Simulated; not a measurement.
```
Zr C
1.0
     4.70867    0.00000    0.00000
     0.00000    4.70867    0.00000
     0.00000    0.00000    4.70867
Zr C
4 4
Direct
  0.00000 0.00000 0.00000
  0.50000 0.50000 0.00000
  0.50000 0.00000 0.50000
  0.00000 0.50000 0.50000
  0.50000 0.00000 0.00000
  0.00000 0.50000 0.00000
  0.00000 0.00000 0.50000
  0.50000 0.50000 0.50000
```

Space group Fm-3m; a cell that goes back to a database of computed crystals (as listed there, or changed since), not necessarily the ambient phase.

Level of theory: DFT PBE, scalar-relativistic, plane waves, PAW.

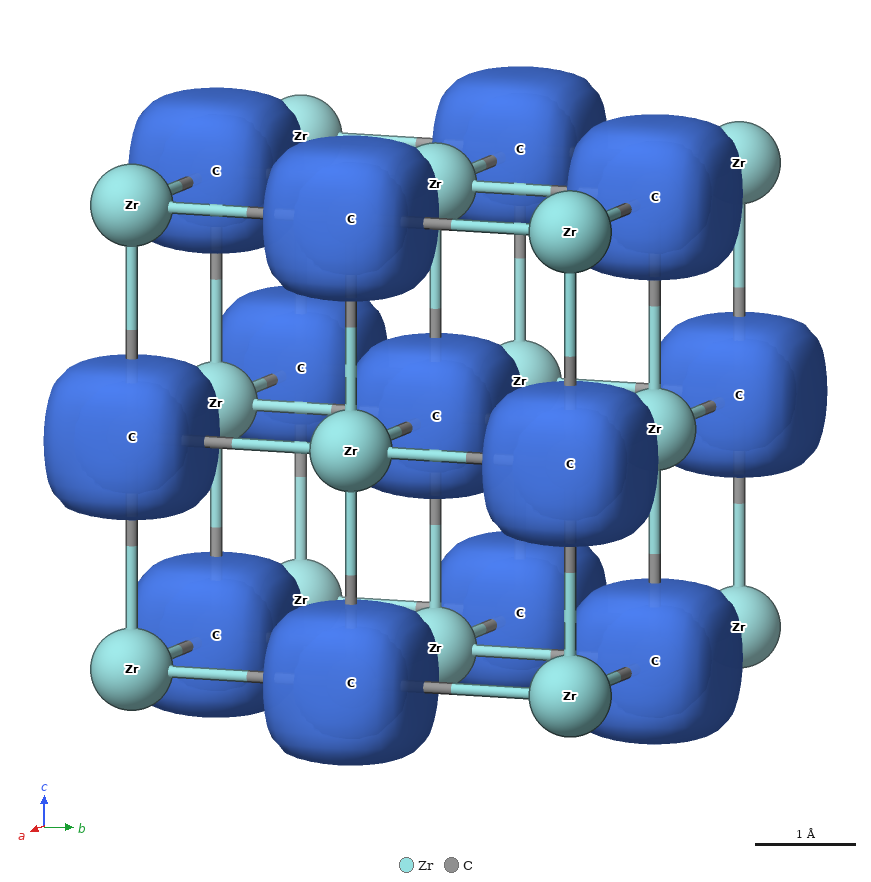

ZrC. Isosurface of the electron localisation function at 0.75 (blue), seen slightly off an axis. Core shells and regions of very low density are left out. Sticks mark near contacts.

Core electrons are frozen (PAW), and the valence fields are smoothed inside the atomic spheres.

Where are the electrons localised?

The ELF exceeds this value in four regions wrapped around C (the valence shell of each), counted in one cell of 8 atoms. Any copies at cell faces, edges or corners count once.

Values along some short contacts:
Zr–C (2.35 Å): the ELF peaks at about 0.80 in the valence shell of C, 0.7 Å from its nucleus, and is about 0.20 at the midpoint (no shared electron pair shows on this line).

Metal or insulator at this level of theory?

It is metallic or semimetallic at this level of theory: no gap opens.

Cost: the PBE cell relaxation behind this (8 atoms in its input) took 21 s on one thread of Arm Neoverse V1, with a peak memory of 0.42 GiB. Command: `dft run input.yaml --threads 1 --pin off --max-ram 2560MiB --backend cpu --events-out ev --progress --plain --runs-dir out`. The host was shared, and the program was a development build.
